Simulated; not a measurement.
CsTbS₂

Input

```
crystal:
  lattice:
    - [2.0611286176, 1.1899931621, 8.1395859835]
    - [-2.0611286176, 1.1899931621, 8.1395859835]
    - [0.0, -2.3799863244, 8.1395859835]
  atoms:
    - { symbol: Tb, position: [0.5, 0.5, 0.5], spin: 6.0 }
    - { symbol: Cs, position: [0.0, 0.0, 0.0] }
    - { symbol: S, position: [0.22736112, 0.22736112, 0.22736112] }
    - { symbol: S, position: [0.77263888, 0.77263888, 0.77263888] }
hamiltonian:
  xc: pbe
  pseudopotentials: { kind: paw }
magnetization:
  spin_polarized: true
kpoints:
  mp_grid: { grid: [8, 8, 8] }
scf:
  occupations: { method: fermi_dirac, width: 0.05 }
output:
  forces: true
  stress: true
  eigenvalues: true
  write_density: true
  write_potential: true
  elf: true
  volumetric_format: npy
```

Command:

```sh
dft run input.yaml --threads 2 --pin off --max-ram 5120MiB --backend cpu --events-out ev --progress --plain --runs-dir out
```

Below, planes, directions and counts refer to the conventional cell (a = 4.12 Å, b = 4.12 Å, c = 24.42 Å, α = 90.00°, β = 90.00°, γ = 120.00°).

Space group R-3m; a cell that goes back to a database of computed crystals (as listed there, or changed since), not necessarily the ambient phase; the SCF solution may not be the lowest one; no Hubbard U on the f states and no spin–orbit coupling; the program warned that an open shell was started evenly filled; spin-polarised.

The calculation used Kohn-Sham DFT of a periodic cell, PBE, built-in PAW.

The density is the valence pseudo-density of a PAW calculation; it isn't the true density close to the nuclei.

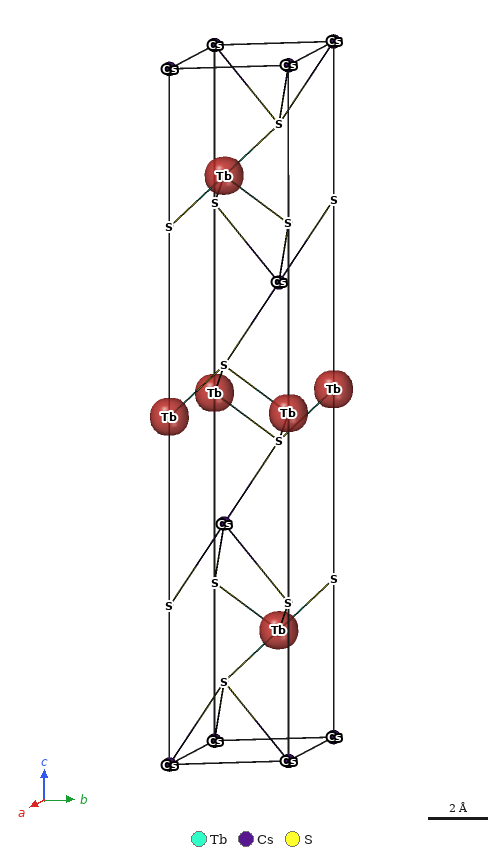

Figure 1. Isosurfaces of the magnetisation density (up minus down) at +1 (red) and −1 e/Å³ (blue), seen slightly off an axis. Sticks mark near contacts.

### Which atoms carry the moments, and with what signs?

The largest spin moments sit on Tb: +5.9 μB (×3) in one cell of 12 atoms: parallel main moments, as the calculation's own cell holds one site of this kind. The cell of the calculation (4 atoms) carries 6.0 μB of net spin moment. Only one sign reaches the isovalue.

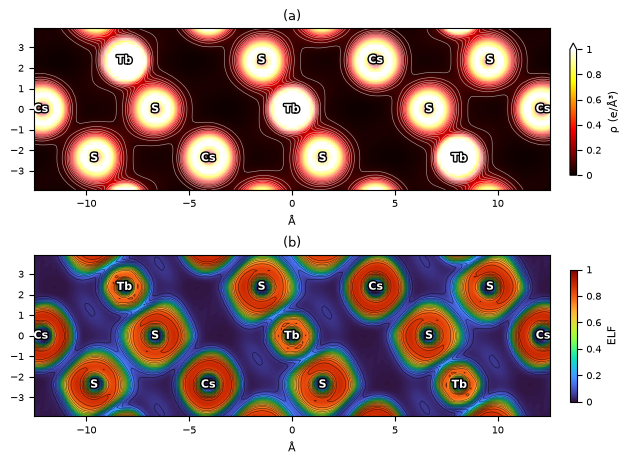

Figure 2. (a) valence charge density (pseudo); (b) electron localisation function on the (110) plane of the conventional cell.

### Describe what can be read from this map.

- The section cuts through Tb, Cs and S sites.
- Tb–S (2.80 Å): ρ is about 0.29 e/Å³ halfway; the ELF peaks at about 0.85 in the valence shell of S, 0.8 Å from its nucleus, and drops to about 0.15 between the two atoms (no localised pair shows between them).
- Cs–S (3.52 Å): ρ at the midpoint is about 0.09 e/Å³; the ELF is about 0.05 at the midpoint: a closed-shell, largely ionic contact.
- Between the atoms the lowest density in this plane is 0.009 e/Å³.
- The features right at Tb and Cs lie inside the PAW spheres, where the map follows smoothed inner orbitals and isn't to be read closely.

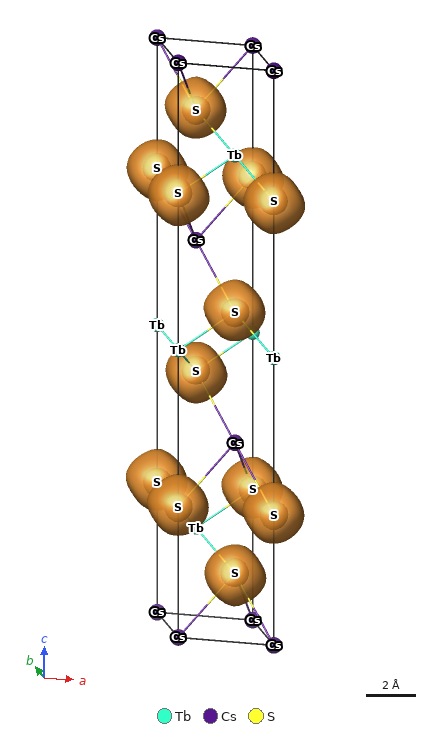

Figure 3. Isosurface of the electron localisation function at 0.75 (orange), seen slightly off an axis. Only the valence region is drawn (cores and ρ < 0.01 e/Å³ removed). Sticks mark near contacts.

### Describe the localisation domains.

The ELF exceeds this value in six regions wrapped around S (the valence shell of each), counted in one cell of 12 atoms. Regions shared between cells count once.

Timing: the PBE single point behind this (4 atoms in its input) took 32 s (wall time) on 2 threads of Arm Neoverse V2, with a peak memory of 0.59 GiB. The host was shared, and the program was a development build.
